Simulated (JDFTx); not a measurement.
## Geometry relaxation of Mg (part 1 of 2)

- system: Mg (4 atoms in the cell)
- method: Kohn-Sham DFT of a periodic cell, LDA, PseudoDojo-SR-LDA-0.4.1-standard, no spin polarisation (JDFTx 1.7.0 (patched build))

The structure derives from a Materials Project entry.

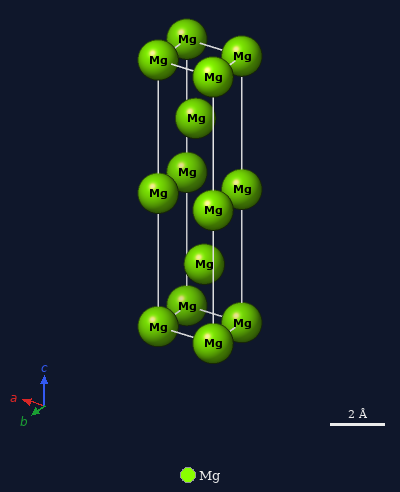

The starting structure (spheres-only view of the cell of the calculation, seen at an oblique angle).

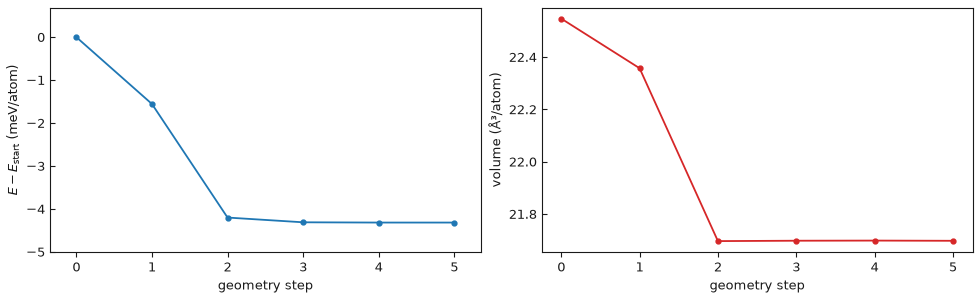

Progress of the relaxation, step by step (steps are counted from 0).

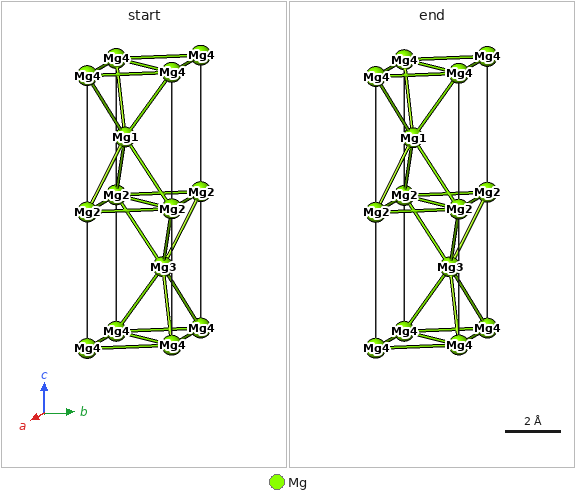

Before (left) and after (right) the relaxation, at one scale (ball-and-stick view of the cell of the calculation, seen slightly off an axis). The atoms keep their places relative to the cell (all moves are under 0.005 Å). Cell: a = b 3.177 → 3.123 Å (−1.7 %), c 10.319 → 10.274 Å (−0.4 %). Volume −3.8 %. Distances before and after: Mg1–Mg1 3.177 → 3.123 Å, Mg1–Mg2 3.165 → 3.138 Å. The space group stays P6_3/mmc (No. 194). The energy falls by 4.3 meV per atom in 5 geometry steps. All forces vanish by symmetry, so only the cell relaxes. (Atoms are counted from 1 in the order of the input.)

These pictures come from the run below.

Input file
```
lattice Hexagonal 6.0033313985 19.4998231167
coords-type Lattice
ion Mg     0.6666666667     0.3333333333     0.7500000000 1
ion Mg     0.0000000000     0.0000000000     0.5000000000 1
ion Mg     0.3333333333     0.6666666667     0.2500000000 1
ion Mg     0.0000000000     0.0000000000     0.0000000000 1

ion-species pseudo/Mg.upf
elec-cutoff 42 336
elec-ex-corr lda-PW
kpoint-folding 6 6 2
elec-smearing Fermi 0.0018374661
elec-n-bands 27
electronic-SCF nIterations 100 energyDiffThreshold 1e-09
electronic-minimize nIterations 30 energyDiffThreshold 1e-7
forces-output-coords Cartesian
lattice-minimize nIterations 40 energyDiffThreshold 1e-6

dump-name run.$VAR
dump End Ecomponents EigStats BandEigs Kpoints Forces Stress
```

Launch command:
```bash
jdftx -c 1 -i Mg.in -o Mg.out
```

Log
```
*************** JDFTx 1.7.0 (patched build) ***************

Input parsed successfully to the following command list (including defaults):
[... the input with its defaults ...]

---------- Setting up symmetries ----------

Found 24 point-group symmetries of the bravais lattice
Found 24 space-group symmetries with basis
Applied RMS atom displacement 2.45085e-10 bohrs to make symmetries exact.

---------- Initializing the Grid ----------
R =
[      6.00333     -3.00167            0  ]
[            0      5.19904            0  ]
[            0            0      19.4998  ]
unit cell volume = 608.62
G =
[    1.04662   0.604264         -0  ]
[          0    1.20853          0  ]
[          0         -0   0.322218  ]
Minimum fftbox size, Smin = [  52  52  164  ]
Chosen fftbox size, S = [  54  54  168  ]

---------- Initializing tighter grid for wavefunction operations ----------
R =
[      6.00333     -3.00167            0  ]
[            0      5.19904            0  ]
[            0            0      19.4998  ]
unit cell volume = 608.62
G =
[    1.04662   0.604264         -0  ]
[          0    1.20853          0  ]
[          0         -0   0.322218  ]
Minimum fftbox size, Smin = [  36  36  116  ]
Chosen fftbox size, S = [  36  36  120  ]

---------- Exchange Correlation functional ----------
Initalized Slater LDA exchange.
Initalized Perdew-Wang LDA correlation.

---------- Setting up pseudopotentials ----------
Width of ionic core gaussian charges (only for fluid interactions / plotting) set to 0

Reading pseudopotential file 'pseudo/Mg.upf':
  'Mg' pseudopotential, 'SLA  PW   NOGX NOGC' functional
  Generated using ONCVPSP code by D. R. Hamann
  10 valence electrons, 3 orbitals, 4 projectors, 1001 radial grid points, with lMax = 1
    2S    l: 0   occupation:  2.0   eigenvalue: -2.914109
    2P    l: 1   occupation:  6.0   eigenvalue: -1.717148
    3S    l: 0   occupation:  2.0   eigenvalue: -0.175731
  Core radius for overlap checks: 1.50 bohrs.

Initialized 1 species with 4 total atoms.

Folded 1 k-points by 6x6x2 to 72 k-points.

---------- Setting up k-points, bands, fillings ----------
Reduced to 14 k-points under symmetry.
Computing the number of bands and number of electrons
Calculating initial fillings.
nElectrons:  40.000000   nBands: 27   nStates: 14

----- Setting up reduced wavefunction bases (one per k-point) -----
average nbasis = 7914.819 , ideal nbasis = 7912.503

---------- Setting up ewald sum ----------
Optimum gaussian width for ewald sums = 2.683379 bohr.
Real space sum over 1183 unit cells with max indices [  6  6  3  ]
Reciprocal space sum over 3025 terms with max indices [  5  5  12  ]

---------- Allocating electronic variables ----------
Initializing wave functions:  linear combination of atomic orbitals
Note: number of bands (27) exceeds available atomic orbitals (20)
Mg pseudo-atom occupations:   s ( 2 2 )  p ( 6 )
	FillingsUpdate:  mu: +0.286622061  nElectrons: 40.000000
LCAOMinimize: Iter:   0  F: -236.8422402621992262  |grad|_K:  1.601e-04  alpha:  1.000e+00
	FillingsUpdate:  mu: +0.286493496  nElectrons: 40.000000
LCAOMinimize: Iter:   1  F: -236.8423194884554164  |grad|_K:  7.284e-06  alpha:  6.044e-01  linmin: -1.841e-03  cgtest:  2.687e-02
	FillingsUpdate:  mu: +0.286498998  nElectrons: 40.000000
LCAOMinimize: Iter:   2  F: -236.8423197533290931  |grad|_K:  3.188e-07  alpha:  9.782e-01  linmin:  1.972e-03  cgtest: -2.980e-02
	FillingsUpdate:  mu: +0.286498696  nElectrons: 40.000000
LCAOMinimize: Iter:   3  F: -236.8423197537006217  |grad|_K:  6.954e-08  alpha:  7.183e-01  linmin: -6.388e-04  cgtest:  1.370e-02
LCAOMinimize: Converged (|Delta F|<1.000000e-06 for 2 iters).

--------- Lattice Minimization ---------

-------- Electronic minimization -----------
Will mix electronic density at each iteration.
	FillingsUpdate:  mu: +0.286498696  nElectrons: 40.000000
	FillingsUpdate:  mu: +0.202721197  nElectrons: 40.000000
SCF: Cycle:  0   F: -237.109494420889803   dF: -2.672e-01   |Residual|: 5.557e-02   |deigs|: 7.350e-02
	FillingsUpdate:  mu: +0.201232012  nElectrons: 40.000000
SCF: Cycle:  1   F: -237.112275884386008   dF: -2.781e-03   |Residual|: 2.811e-02   |deigs|: 9.217e-03
	FillingsUpdate:  mu: +0.200642749  nElectrons: 40.000000
SCF: Cycle:  2   F: -237.112480858317838   dF: -2.050e-04   |Residual|: 8.953e-03   |deigs|: 7.061e-03
	FillingsUpdate:  mu: +0.200468367  nElectrons: 40.000000
SCF: Cycle:  3   F: -237.112484178986335   dF: -3.321e-06   |Residual|: 1.391e-03   |deigs|: 1.868e-03
	FillingsUpdate:  mu: +0.200492117  nElectrons: 40.000000
SCF: Cycle:  4   F: -237.112485292141031   dF: -1.113e-06   |Residual|: 3.518e-04   |deigs|: 3.368e-04
	FillingsUpdate:  mu: +0.200487156  nElectrons: 40.000000
SCF: Cycle:  5   F: -237.112485365519973   dF: -7.338e-08   |Residual|: 1.350e-04   |deigs|: 7.931e-05
	FillingsUpdate:  mu: +0.200486590  nElectrons: 40.000000
SCF: Cycle:  6   F: -237.112485373426921   dF: -7.907e-09   |Residual|: 2.275e-05   |deigs|: 4.566e-05
	FillingsUpdate:  mu: +0.200486738  nElectrons: 40.000000
SCF: Cycle:  7   F: -237.112485374430349   dF: -1.003e-09   |Residual|: 1.998e-05   |deigs|: 3.744e-05
	FillingsUpdate:  mu: +0.200486875  nElectrons: 40.000000
SCF: Cycle:  8   F: -237.112485374646752   dF: -2.164e-10   |Residual|: 3.626e-06   |deigs|: 3.361e-05
	FillingsUpdate:  mu: +0.200486905  nElectrons: 40.000000
SCF: Cycle:  9   F: -237.112485374680347   dF: -3.359e-11   |Residual|: 1.734e-06   |deigs|: 3.125e-05
SCF: Converged (|Delta E|<1.000000e-09 for 2 iters).

Setting wave functions to eigenvectors of Hamiltonian
# Lattice vectors:
R =
[      6.00333     -3.00167            0  ]
[            0      5.19904            0  ]
[            0            0      19.4998  ]
unit cell volume = 608.62

# Strain tensor in Cartesian coordinates:
[            0            0            0  ]
[            0            0            0  ]
[            0            0            0  ]

# Stress tensor in Cartesian coordinates [Eh/a0^3]:
[  5.45037e-05            0            0  ]
[            0  5.45037e-05            0  ]
[            0            0  3.32039e-05  ]

# Ionic positions in lattice coordinates:
ion Mg   0.666666666666667   0.333333333333333   0.750000000000000 1
ion Mg   0.000000000000000   0.000000000000000   0.500000000000000 1
ion Mg   0.333333333333333   0.666666666666667   0.250000000000000 1
ion Mg   0.000000000000000   0.000000000000000   0.000000000000000 1

# Forces in Cartesian coordinates:
force Mg  -0.000000000000000   0.000000000000000  -0.000000000000000 1
force Mg  -0.000000000000000  -0.000000000000000   0.000000000000000 1
force Mg   0.000000000000000  -0.000000000000000  -0.000000000000000 1
force Mg   0.000000000000000   0.000000000000000  -0.000000000000000 1

# Energy components:
   Eewald =     -108.2006930309356534
       EH =       86.0681903034689242
     Eloc =     -246.7775752875634794
      Enl =      -72.6372008735550878
      Exc =      -30.7114944907539211
       KE =      135.1470922323350692
-------------------------------------
     Etot =     -237.1116811470041625
       TS =        0.0008042276761816
-------------------------------------
        F =     -237.1124853746803467

LatticeMinimize: Iter:   0  F: -237.112485374680347  |grad|_K:  6.027e-03

#--- Lowdin population analysis ---
# oxidation-state Mg +0.555 +0.561 +0.555 +0.561

-------- Electronic minimization -----------
Will mix electronic density at each iteration.
	FillingsUpdate:  mu: +0.200486905  nElectrons: 40.000000
	FillingsUpdate:  mu: +0.200851665  nElectrons: 40.000000
SCF: Cycle:  0   F: -237.112521175639131   dF: -2.957e-06   |Residual|: 8.612e-05   |deigs|: 2.990e-05
	FillingsUpdate:  mu: +0.200851355  nElectrons: 40.000000
SCF: Cycle:  1   F: -237.112521209240185   dF: -3.360e-08   |Residual|: 4.622e-05   |deigs|: 2.795e-05
	FillingsUpdate:  mu: +0.200851138  nElectrons: 40.000000
SCF: Cycle:  2   F: -237.112521213372418   dF: -4.132e-09   |Residual|: 1.087e-05   |deigs|: 2.320e-05
	FillingsUpdate:  mu: +0.200851134  nElectrons: 40.000000
SCF: Cycle:  3   F: -237.112521213845412   dF: -4.730e-10   |Residual|: 6.092e-06   |deigs|: 2.021e-05
	FillingsUpdate:  mu: +0.200851118  nElectrons: 40.000000
SCF: Cycle:  4   F: -237.112521213905609   dF: -6.020e-11   |Residual|: 2.920e-06   |deigs|: 1.805e-05
SCF: Converged (|Delta E|<1.000000e-09 for 2 iters).

Setting wave functions to eigenvectors of Hamiltonian
LatticeMinimize: 	Wolfe criterion not satisfied: alpha: 1  (E-E0)/|gdotd0|: -0.986484  gdotd/gdotd0: 0.97094 (taking cubic step)

-------- Electronic minimization -----------
Will mix electronic density at each iteration.
	FillingsUpdate:  mu: +0.200851118  nElectrons: 40.000000
	FillingsUpdate:  mu: +0.201582866  nElectrons: 40.000000
SCF: Cycle:  0   F: -237.112589695021541   dF: -1.199e-05   |Residual|: 1.766e-04   |deigs|: 7.208e-05
	FillingsUpdate:  mu: +0.201582320  nElectrons: 40.000000
SCF: Cycle:  1   F: -237.112589726773081   dF: -3.175e-08   |Residual|: 9.345e-05   |deigs|: 2.878e-05
	FillingsUpdate:  mu: +0.201581619  nElectrons: 40.000000
SCF: Cycle:  2   F: -237.112589734379412   dF: -7.606e-09   |Residual|: 3.342e-05   |deigs|: 2.442e-05
	FillingsUpdate:  mu: +0.201581657  nElectrons: 40.000000
SCF: Cycle:  3   F: -237.112589734928605   dF: -5.492e-10   |Residual|: 2.880e-05   |deigs|: 7.061e-06
	FillingsUpdate:  mu: +0.201581688  nElectrons: 40.000000
SCF: Cycle:  4   F: -237.112589735041070   dF: -1.125e-10   |Residual|: 1.736e-05   |deigs|: 5.924e-06
SCF: Converged (|Delta E|<1.000000e-09 for 2 iters).

Setting wave functions to eigenvectors of Hamiltonian
LatticeMinimize: 	Wolfe criterion not satisfied: alpha: 3  (E-E0)/|gdotd0|: -2.87255  gdotd/gdotd0: 0.916763 (taking cubic step)

-------- Electronic minimization -----------
Will mix electronic density at each iteration.
	FillingsUpdate:  mu: +0.201581688  nElectrons: 40.000000
	FillingsUpdate:  mu: +0.203054300  nElectrons: 40.000000
SCF: Cycle:  0   F: -237.112713984397089   dF: -4.840e-05   |Residual|: 3.655e-04   |deigs|: 1.378e-05
	FillingsUpdate:  mu: +0.203053181  nElectrons: 40.000000
SCF: Cycle:  1   F: -237.112714039595204   dF: -5.520e-08   |Residual|: 1.813e-04   |deigs|: 3.054e-05
	FillingsUpdate:  mu: +0.203051764  nElectrons: 40.000000
SCF: Cycle:  2   F: -237.112714051867755   dF: -1.227e-08   |Residual|: 4.997e-05   |deigs|: 2.981e-05
	FillingsUpdate:  mu: +0.203051878  nElectrons: 40.000000
SCF: Cycle:  3   F: -237.112714052825510   dF: -9.578e-10   |Residual|: 2.819e-05   |deigs|: 5.562e-06
	FillingsUpdate:  mu: +0.203051858  nElectrons: 40.000000
SCF: Cycle:  4   F: -237.112714052966794   dF: -1.413e-10   |Residual|: 9.856e-06   |deigs|: 5.052e-06
SCF: Converged (|Delta E|<1.000000e-09 for 2 iters).

Setting wave functions to eigenvectors of Hamiltonian
# Lattice vectors:
R =
[      5.98394     -2.99197            0  ]
[            0      5.18224            0  ]
[            0            0      19.4614  ]
unit cell volume = 603.504

# Strain tensor in Cartesian coordinates:
[  -0.00323026            0            0  ]
[            0  -0.00323026            0  ]
[            0            0   -0.0019686  ]

# Stress tensor in Cartesian coordinates [Eh/a0^3]:
[  4.47802e-05            0            0  ]
[            0  4.47802e-05            0  ]
[            0            0  2.27309e-05  ]

# Ionic positions in lattice coordinates:
ion Mg   0.666666666666667   0.333333333333333   0.750000000000000 1
ion Mg   0.000000000000000   0.000000000000000   0.500000000000000 1
ion Mg   0.333333333333333   0.666666666666667   0.250000000000000 1
ion Mg  -0.000000000000000  -0.000000000000000   0.000000000000000 1

# Forces in Cartesian coordinates:
force Mg   0.000000000000000  -0.000000000000000  -0.000000000000000 1
force Mg  -0.000000000000000   0.000000000000000  -0.000000000000000 1
force Mg   0.000000000000000  -0.000000000000000  -0.000000000000000 1
force Mg   0.000000000000000   0.000000000000000   0.000000000000000 1

# Energy components:
   Eewald =     -108.5057957284032568
       EH =       85.8763546021762778
     Eloc =     -246.2883963396666331
      Enl =      -72.6411793314150174
      Exc =      -30.7175719441567274
       KE =      135.1646592767148718
-------------------------------------
     Etot =     -237.1119294647504603
       TS =        0.0007845882163248
-------------------------------------
        F =     -237.1127140529667940

LatticeMinimize: Iter:   1  F: -237.112714052966794  |grad|_K:  4.792e-03  alpha:  7.000e+00  linmin: -9.981e-01

#--- Lowdin population analysis ---
# oxidation-state Mg +0.557 +0.562 +0.557 +0.562
```
